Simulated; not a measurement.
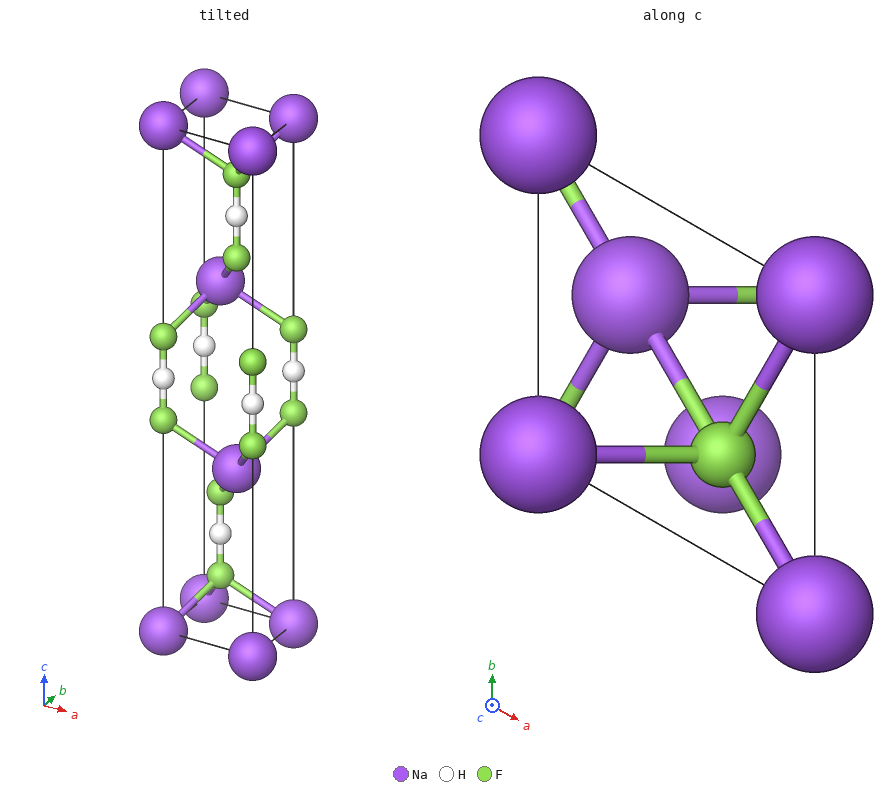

View slightly off an axis and along the c axis, drawn as a ball-and-stick model. The edges of the conventional unit cell are marked. Cell: a = 3.53 Å, b = 3.53 Å, c = 13.88 Å, α = 90.00°, β = 90.00°, γ = 120.00°.

The structure comes from a structure as deposited in the Crystallography Open Database, scaled to 104.3 % of the listed volume. The geometry was optimised with the program, DFT, PAW plane waves, PBE.

Give a description of the structure.

Answer. Its composition is NaHF2. The atoms follow space group R-3m (No. 166); the Bravais lattice is rhombohedral (trigonal R). Its structure type: delafossite (3R) type. Cell content 3 Na, 3 H, 6 F; Z = 3. With all contacts inside bonding distance counted, the coordination numbers are Na 6, H 2 and F 4.

Run with DFT, PAW plane waves, PBE and these settings: a basis cut at 420 eV, k-points about 0.35 Å⁻¹ apart, Fermi-Dirac smearing of 0.1 eV, no spin polarisation.

Is it conducting or gapped at this level?

Answer. An insulator at this level, with a gap of 6.81 eV on the k-mesh.

Predict the Bader charges.

Answer. Na +0.90 e; H +0.71 e; F -0.81 e.

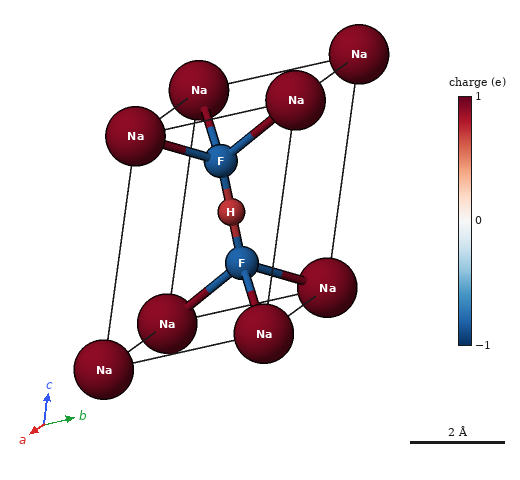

The atoms coloured by those charges. The run's cell of 4 atoms is drawn, so axes and origin can differ from the first picture.

Is the structure in equilibrium?

Answer. Yes. The largest force is 0.01 eV/Å. The pressure is 0.0 GPa, close to zero.

Cost: the run behind this (4 atoms in its input) took 18 s of wall time on 2 threads of Arm Neoverse V2, with a peak memory of 0.31 GiB. Command: `dft run input.yaml --threads 2 --pin off --max-ram 2560MiB --backend cpu --events-out ev --progress --plain --runs-dir out`. The host was shared, so the time is rough. The program was a development build.
